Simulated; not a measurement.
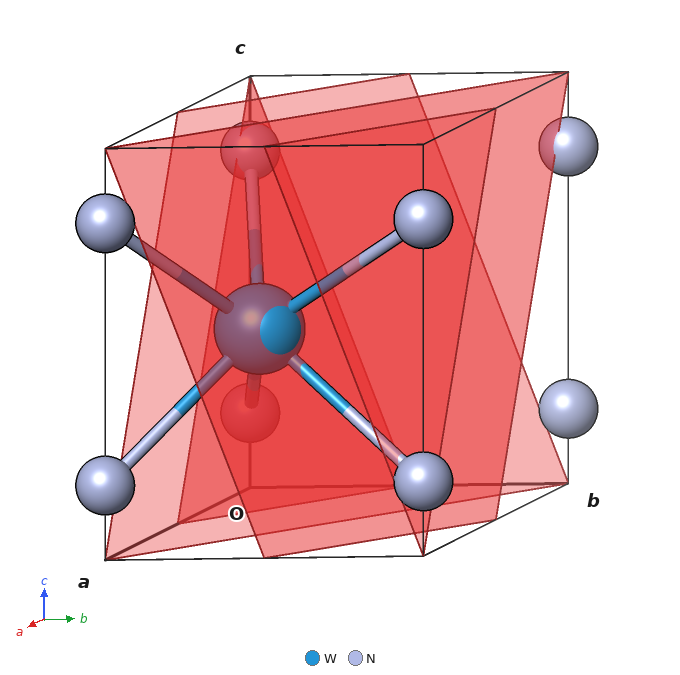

Crystal: WN2, the end point of a relaxation with DFT, HSE06, plane waves, PAW. Every member of one family of equally spaced planes, hx + ky + lz = a whole number, that cuts the unit cell is shaded (one member passes through the origin O, touching the cell only at an edge or corner). The drawing is computed from the coordinates (standard cell, symmetry found to 0.002 Å).

a = 2.897 Å, b = 2.897 Å, c = 3.871 Å, α = 90.00°, β = 90.00°, γ = 120.00°.

Which (hkl) family is drawn?

(2 2 1), in four indices (2 2 −4 1); the opposite sign names the same planes. The member next to the origin meets the axes a at 1/2, b at 1/2, c at 1.

What is the spacing?

d = 0.712 Å.

Which atoms of the cell lie in these planes (within 0.03 Å)?

No atom.

The space group is P-6m2 (No. 187). How many reflections hkl are equivalent to this one (itself included), and does it occur?

12 reflections are equivalent in the Laue class 6/mmm. The space group allows the reflection.

The HSE06 relaxation behind this (3 atoms in its input) took 54 s of wall time on 2 threads of Intel Xeon 6975P-C (Granite Rapids). Command: `dft run input.yaml --threads 2 --pin off --max-ram 2211MiB --backend cpu --events-out ev --progress --plain --runs-dir out`. The host was shared, and the program was a development build.
